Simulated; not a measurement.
# Calculations on ScAl3 and related structures

Part 1: Relaxation

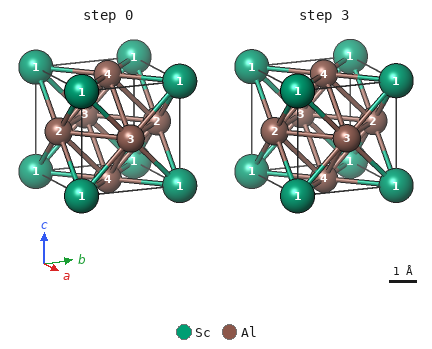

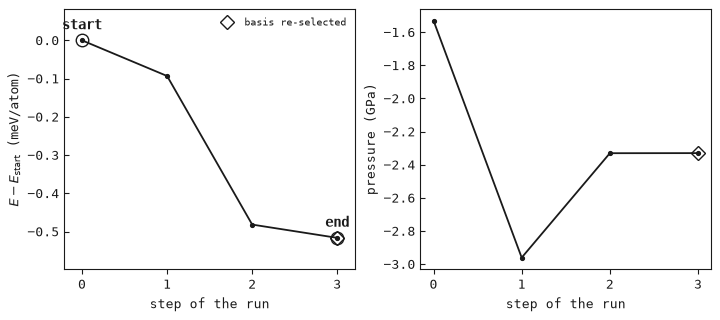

First and last geometry of a relaxation of solid ScAl3 (set up in P4/mmm), with the history of the run. Style: ball-and-stick. Shown: the cell of the calculation, slightly off an axis.

Case: uniaxial strain along a of +4.0 %; b, c and atoms relaxed.

Method: DFT r2SCAN, scalar-relativistic, plane waves, PAW.

Input
```yaml
crystal:
  lattice:
    - [4.2489580335, 0.0, 0.0]
    - [0.0, 4.0446812049, 0.0]
    - [0.0, 0.0, 4.0446812049]
  atoms:
    - { symbol: Sc, position: [0.0, 0.0, 0.0] }
    - { symbol: Al, position: [0.5, 0.0, 0.5] }
    - { symbol: Al, position: [0.0, 0.5, 0.5] }
    - { symbol: Al, position: [0.5, 0.5, 0.0] }
basis:
  ecutwfc: 500
kpoints:
  mp_grid: { grid: [14, 14, 14] }
hamiltonian:
  xc: r2scan
scf:
  occupations: { method: gaussian, width: 0.1 }
output:
  forces: true
  stress: true
  eigenvalues: true
  write_density: true
  write_potential: true
  elf: true
  volumetric_format: npy
relax:
  adjacent_minimum: "off"
  f_tol: 0.008
  max_steps: 40
  cell: { stress_tol: 0.015, fix: [a, angles] }
```

Launched with:
```bash
dft run input.yaml --threads 1 --pin off --max-ram 2560MiB --backend cpu --events-out ev --progress --plain --runs-dir out
```

> Read the history and describe the run.

It converged. Over 2 accepted moves (3 points after the start) the energy falls by 0.5 meV per atom. All forces vanish by symmetry, so only the cell relaxes. The pressure goes from −1.53 to −2.33 GPa. At 1 point the geometry stayed and the basis and grid were re-selected for the new cell (energy shift of less than 0.05 meV per atom at most each time). The atoms keep their places relative to the cell (all moves are under 0.005 Å). The volume changes by +0.9 %, with a unchanged at 4.249 Å, b = c 4.045 → 4.063 Å (+0.5 %). Among the contacts that change: Sc1–Al3 2.860 → 2.873 Å, Al2–Al4 2.860 → 2.873 Å, Sc1–Al2 2.933 → 2.939 Å, Al2–Al3 2.933 → 2.939 Å. The space group stays P4/mmm (No. 123).

Part 2: Relaxation

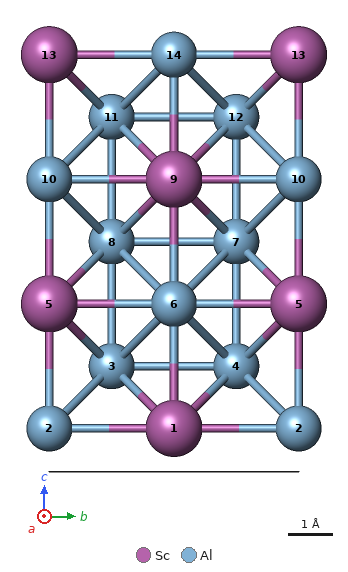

This is the input geometry for a relaxation of a slab of composition Sc₂Al₅ (cut from the Pm-3m phase). The picture is a ball-and-stick view of the cell of the calculation, outlined in the plane, without the vacuum, seen along the a axis.

Case: (1 1 0) slab, atoms relaxed. The slab is the (1 1 0) face of ScAl3.

Theory: DFT r2SCAN, scalar-relativistic, plane waves, PAW.

Input file:
```yaml
crystal:
  lattice:
    - [4.0855365684, 0.0, 0.0]
    - [0.0, 5.7778212246, 0.0]
    - [0.0, 0.0, 23.6667318369]
  atoms:
    - { symbol: Sc, position: [0.0, 0.5, 0.3169005358] }
    - { symbol: Al, position: [0.0, 0.0, 0.3169005358] }
    - { symbol: Al, position: [0.5, 0.25, 0.3779336905] }
    - { symbol: Al, position: [0.5, 0.75, 0.3779336905] }
    - { symbol: Sc, position: [0.0, 0.0, 0.4389668453] }
    - { symbol: Al, position: [0.0, 0.5, 0.4389668453] }
    - { symbol: Al, position: [0.5, 0.75, 0.5] }
    - { symbol: Al, position: [0.5, 0.25, 0.5] }
    - { symbol: Sc, position: [0.0, 0.5, 0.5610331547] }
    - { symbol: Al, position: [0.0, 0.0, 0.5610331547] }
    - { symbol: Al, position: [0.5, 0.25, 0.6220663095] }
    - { symbol: Al, position: [0.5, 0.75, 0.6220663095] }
    - { symbol: Sc, position: [0.0, 0.0, 0.6830994642] }
    - { symbol: Al, position: [0.0, 0.5, 0.6830994642] }
basis:
  ecutwfc: 500
kpoints:
  mp_grid: { grid: [9, 6, 1] }
hamiltonian:
  xc: r2scan
scf:
  occupations: { method: gaussian, width: 0.1 }
output:
  forces: true
  eigenvalues: true
relax:
  adjacent_minimum: "off"
  f_tol: 0.02
  max_steps: 60
efield:
  axis: 3
  dipole_correction: true
  ramp_width: 0.04
```

Launched with:
```bash
dft run input.yaml --threads 1 --pin off --max-ram 2560MiB --backend cpu --events-out ev --progress --plain --runs-dir out
```

> What does the optimiser find from here?

The energy falls by 63.4 meV per cell of the calculation in 3 geometry steps. The largest force component goes from 0.42 to 0.0057 eV/Å. The largest moves relative to the structure's centre, 0.078 Å, are those of Al3, Al4, Al11 and Al12. Al11 goes at 8° to the normal (+c side). By element the largest moves are Al 0.078 Å, Sc 0.028 Å. The cell doesn't change. Near-neighbour distances that change, for instance: Al3–Al8 2.889 → 2.966 Å, Al2–Sc5 2.889 → 2.935 Å, Al10–Al11 2.889 → 2.925 Å, Al11–Al14 2.889 → 2.855 Å. The run took 7.9 min on 1 thread of Intel(R) Xeon(R) Processor @ 2.70GHz, on a shared host, peak memory 1.7 GiB.

The end point in the same view:

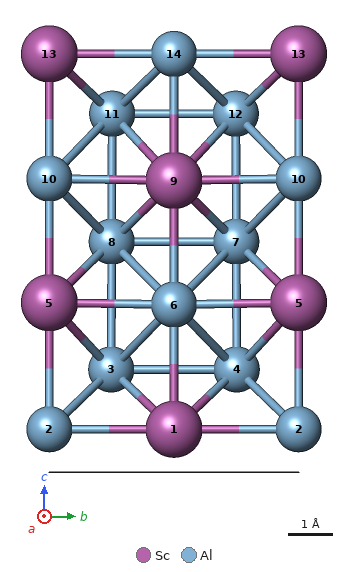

Part 3: A change

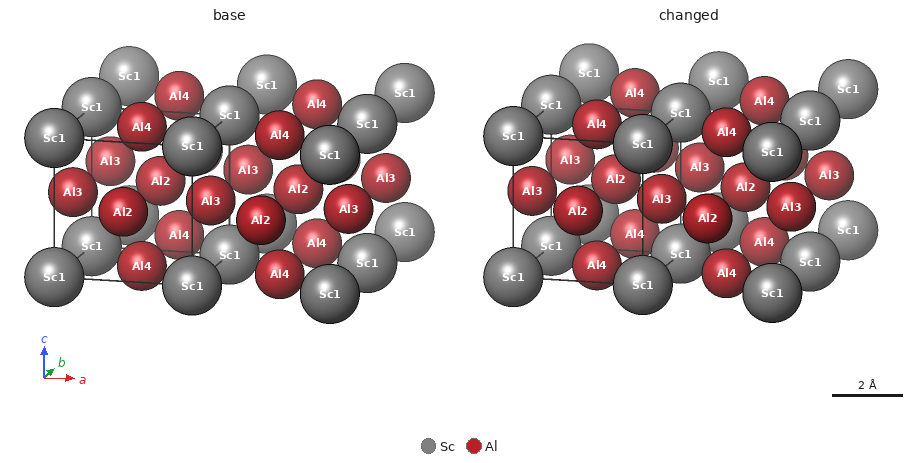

Left: crystalline ScAl3 (set up in Pm-3m). Right: the same structure after one change, at the same scale. The picture is a spheres-only view of the cell of the calculation, repeated 2 × 2 × 1 with one cell outlined, seen slightly off an axis.

Computed with DFT r2SCAN, scalar-relativistic, plane waves, PAW. Set-up: plane-wave cutoff 500 eV; k-point mesh 14 × 14 × 14; occupations gaussian; smearing width 0.1 eV; no spin polarisation.

### What was changed?

Uniaxial strain along a, −6.0 %, is applied. The b and c axes and the atoms are relaxed.

### How do the computed properties respond?

Energy change: +37.3 meV per atom. The pressure goes from 0.0 to 3.8 GPa. The principal stresses (compression positive) are 11.4 GPa along a and none across it. The drawn cell changes as follows: a 4.086 → 3.840 Å (−6.0 %), b = c 4.086 → 4.142 Å (+1.4 %); the volume changes by −3.4 %. The atoms keep their places relative to the cell (all moves are under 0.005 Å). Some distances before and after: Al–Sc 2.889 → 2.824 to 2.929 Å, Al–Al 2.889 → 2.824 to 2.929 Å. The space group (tolerance 0.01 Å) goes from Pm-3m (No. 221) to P4/mmm (No. 123).

Part 4: A change

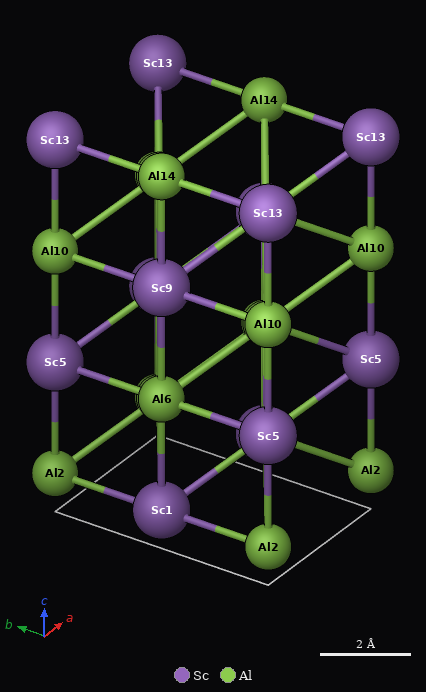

The starting point is a (1 1 0) slab of ScAl3 as cut from the relaxed bulk. A ball-and-stick model of the cell of the calculation, outlined in the plane, without the vacuum, seen from a free direction.

Level of theory: DFT r2SCAN, scalar-relativistic, plane waves, PAW. (plane-wave cutoff 500 eV; occupations gaussian; smearing width 0.1 eV; no spin polarisation) The k-mesh is chosen for each cell (9×6×12, 9×6×1).

Change: The atoms of the slab are relaxed at the bulk's in-plane cell.

Input file:

The input is the one shown above.

Q: What is the effect?

A: The slab isn't stoichiometric; relaxing it gains 0.022 J/m². The top spacing, between the ScAl and Al2 planes, goes from 1.44 to 1.39 Å (−4.0 %), the bottom one (ScAl to Al2) from 1.44 to 1.39 Å (−4.0 %). The work function of the top face goes from 3.63 to 3.61 eV. The lattice vectors keep their values. The largest moves relative to the structure's centre, 0.078 Å, are those of Al3, Al4, Al11 and Al12. Al12 goes at 8° to the normal (+c side). By element the largest moves are Al 0.078 Å, Sc 0.028 Å. Among the bonded contacts that change: Al–Al 2.889 → 2.855 to 2.966 Å, Al–Sc 2.889 → 2.866 to 2.938 Å.

Part 5: Series

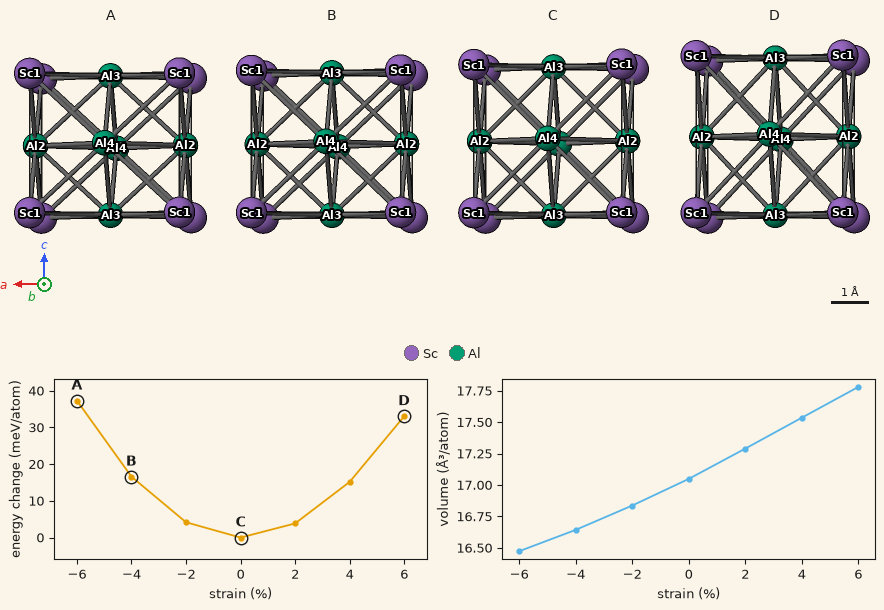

Members of a series of calculations on crystalline ScAl3 (set up in Pm-3m), marked on the first curve. Style: ball-and-stick. Shown: the cell of the calculation, reduced to other axes, from a free direction. Lengths and directions refer to the drawn axes.

These are results of DFT r2SCAN, scalar-relativistic, plane waves, PAW, not measurements. (plane-wave cutoff 500 eV; k-point mesh 14 × 14 × 14; occupations gaussian; smearing width 0.1 eV; no spin polarisation)

**Which kind of strain is it, and how does the structure respond?**

Uniaxial strain along a; b, c and atoms relaxed. A (strain −6.0 %): energy change 37.3 meV/atom, volume 16.47 Å³ per atom. B (strain −4.0 %): energy change 16.6 meV/atom, volume 16.64 Å³ per atom. C (strain 0.0 %): energy change 0.0 meV/atom, volume 17.05 Å³ per atom. D (strain 6.0 %): energy change 33.1 meV/atom, volume 17.78 Å³ per atom. The rest compares A with D. The drawn cell changes as follows: a = b 4.142 → 4.052 Å (−2.2 %), c 3.840 → 4.331 Å (+12.8 %); the volume changes by +7.9 %. Among the bonded contacts that change: Al–Sc 2.824 → 2.966 Å, Al–Al 2.824 → 2.966 Å, Al–Al 2.929 → 2.866 Å.
